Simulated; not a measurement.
**Energy of Ni3Si along a strain of the cell**

System: Ni3Si (Cmmm, 4 atoms in the cell).
Method: DFT PBE, scalar-relativistic, plane waves, PAW, no spin polarisation.

The 5 runs differ only in the geometry, by a strain of the cell at fixed fractional positions. Against run 3, the strain is εxx = −0.01 η, εxz = η and εzz = −0.01 η. The structure derives from an entry of the Crystallography Open Database.

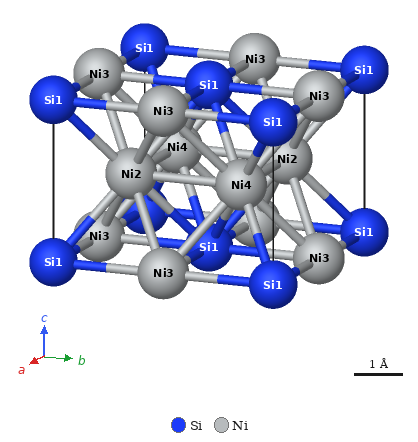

Figure 1. The structure of run 3 (ball-and-stick view of the cell 2 times as large as that of the calculation, set on its symmetry axes, seen slightly off an axis; atoms are numbered from 1 in the order of the input).

### Input of run 3
```yaml
crystal:
  lattice:
    - [3.5062596291, 0.0, 0.0262969472]
    - [0.0, 3.5062596291, 0.0]
    - [0.0262969472, 0.0, 3.5062596291]
  atoms:
    - { symbol: Si, position: [0.0, 0.0, 0.0] }
    - { symbol: Ni, position: [0.0, 0.5, 0.5] }
    - { symbol: Ni, position: [0.5, 0.0, 0.5] }
    - { symbol: Ni, position: [0.5, 0.5, 0.0] }
basis:
  ecutwfc: 420
kpoints:
  mp_grid: { grid: [14, 14, 14] }
hamiltonian:
  xc: pbe
scf:
  occupations: { method: gaussian, width: 0.15 }
output:
  forces: true
  stress: true
  eigenvalues: true
```

Command:
```bash
dft run input.yaml --threads 1 --pin off --max-ram 2560MiB --backend cpu --events-out ev --progress --plain --runs-dir out
```

Run 4 differs from it as follows:
```diff
-    - [3.5062596291, 0.0, 0.0262969472]
+    - [3.5062596291, 0.0, 0.0788908417]
-    - [0.0262969472, 0.0, 3.5062596291]
+    - [0.0788908417, 0.0, 3.5062596291]
```

### Results, with one run withheld

```csv
run,strain parameter η (%),"free energy per atom, from the lowest run given (meV)",pressure (GPa)
1,−3.7502,14.95,0.93
2,−2.2501,2.97,0.26
3,0.0000,0.00,0.09
4,1.5001,?,?
5,1.8751,11.19,0.72
```

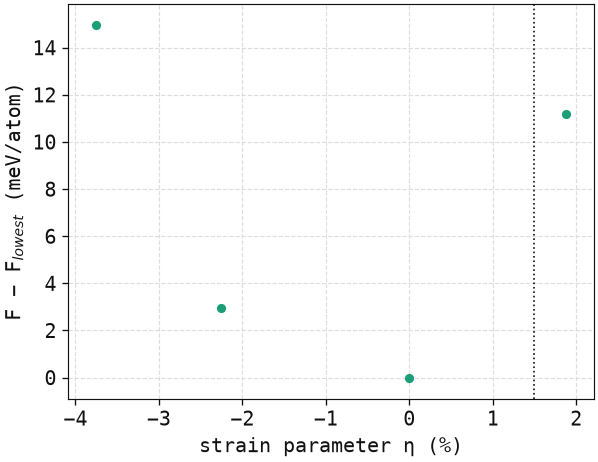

Figure 2. Free energy per atom of the runs given; the dotted line marks run 4.

Fit the runs given and predict run 4.

A quadratic polynomial in the coordinate, fitted to the 4 runs given, misses them by at most 0.01 meV per atom. With x = η + 1.0313, it reads F = −0.86541 − 0.99876 x + 1.7713 x² (meV per atom). At run 4 it gives 7.96 meV per atom, and the run itself gives 7.94. The fit has its minimum at η = −0.7494 %.

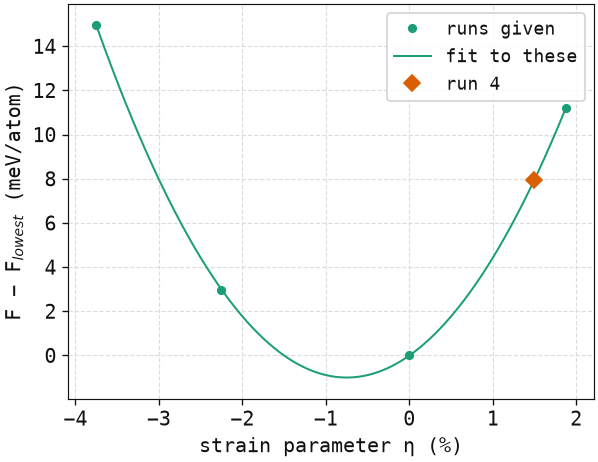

Figure 3. The fit and the withheld run.

### Output, shortened to warnings, some set-up lines, iterations and results (run 4)
```
Basis set: ecut = 420 eV, 835 PW (Γ), exchange–correlation on 48×48×48 points (8 copies of the dense FFT grid, shifted against one another)
Symmetry: 8 space group operations
k-points: 456 of 2744
Initial density: superposition of atomic densities (neutral atoms: chi_scale 0, normalization atom), corrected by the library's trained network
[...]
SCF iter   1: F=—  HF=-18156.776662 eV  |F-HF|=—  |Δ(HF+E_count)|=         —  Δρ=3.21e-3  dr2=4.00e-3  ethr=1.77e-3  ⟨swp⟩=5.1  Hψ=55820  notcnv=0
SCF iter   2: F=—  HF=-18156.776747 eV  |F-HF|=—  |Δ(HF+E_count)|=   8.50e-5  Δρ=1.86e-3  dr2=1.50e-3  ethr=6.90e-6  ⟨swp⟩=2.1  Hψ=31010  notcnv=0
SCF iter   3: F=—  HF=-18156.776480 eV  |F-HF|=—  |Δ(HF+E_count)|=   2.67e-4  Δρ=8.26e-4  dr2=2.90e-4  ethr=2.59e-6  ⟨swp⟩=2.2  Hψ=21160  notcnv=0
SCF iter   4: F=—  HF=-18156.776430 eV  |F-HF|=—  |Δ(HF+E_count)|=   4.98e-5  Δρ=3.20e-4  dr2=6.22e-5  ethr=5.01e-7  ⟨swp⟩=1.5  Hψ=18440  notcnv=0
SCF iter   5: F=—  HF=-18156.776356 eV  |F-HF|=—  |Δ(HF+E_count)|=   7.41e-5  Δρ=1.22e-4  dr2=5.50e-6  ethr=1.07e-7  ⟨swp⟩=2.0  Hψ=19414  notcnv=0
SCF iter   6: F=-18156.776355 eV  HF=-18156.776355 eV  |F-HF|=7.14e-8  |Δ(HF+E_count)|=   7.79e-7  Δρ=1.50e-5  dr2=9.53e-8  ethr=1.72e-10  ⟨swp⟩=6.6  Hψ=79979  notcnv=0
SCF 1 converged in 6 iterations: F = -18156.776355 eV  dr2 = 9.53e-8
SCF converged after 6 iterations
Free energy (F): -18156.776355 eV
Harris-Foulkes:  -18156.776355 eV  (|F-HF|=7.14e-8)
Internal energy: -18156.754163 eV  (E = F + TS)
E sigma→0 (E₀):  -18156.765259 eV
Entropy (-TS):   -0.022192 eV (-5.548 meV/atom)
Fermi energy:    17.536827 eV
--- Per-component energies (eV) ---
  E_band       = -844.486615
  E_kinetic    = 895.991927
  E_local      = -11628.099456  (includes V_loc(G=0)·N_el)
  E_nonlocal   = 1931.871268
  E_hartree    = 4958.905457
  E_xc         = -313.222997
  E_vxc        = -379.813891  (∫ρ·V_xc dr)
  E_paw        = -5403.853343  (= ΣΔE_a)
  E_vpaw       = -1582.233790  (= ΣTr[D̂ρ^β])
  E_aug_tail   = 0.001444  (compensation charges beyond the density's cutoff)
  E_ewald      = -8598.348463
  E_smearing   = -0.022192  (= −TS)
  E_closure    = 0.000000  (closes the sum)
  Σ components = -18156.776355   (vs F -18156.776355, Δ=0.00e0)
--- Forces (eV/Å), atoms counted from 1 ---
  atom   1  Si    -0.00000000     0.00000000    -0.00000000
  atom   2  Ni    -0.00000000     0.00000000     0.00000000
  atom   3  Ni    -0.00000000     0.00000000    -0.00000000
  atom   4  Ni    -0.00000000     0.00000000     0.00000000
  max |Σ_I F_I| component: 3.94e-29 eV/Å
--- Stress (GPa, compression-positive) ---
        0.831636       0.000000      -5.912833
        0.000000      -0.050135      -0.000000
       -5.912833      -0.000000       0.831636
  P = ⅓ Tr σ = 0.5377 GPa (5.377 kbar)
```

Notes: The run has no spin polarisation, so a magnetic state may lie lower.

Time and hardware: 5 timed runs behind this (PBE single point; inputs of 4 atoms) took 29 to 35 s of wall time each (median 33 s), on one thread of Intel Xeon Platinum 8259CL (Skylake/Cascade Lake). The hosts were shared with other jobs. The program was a development build.
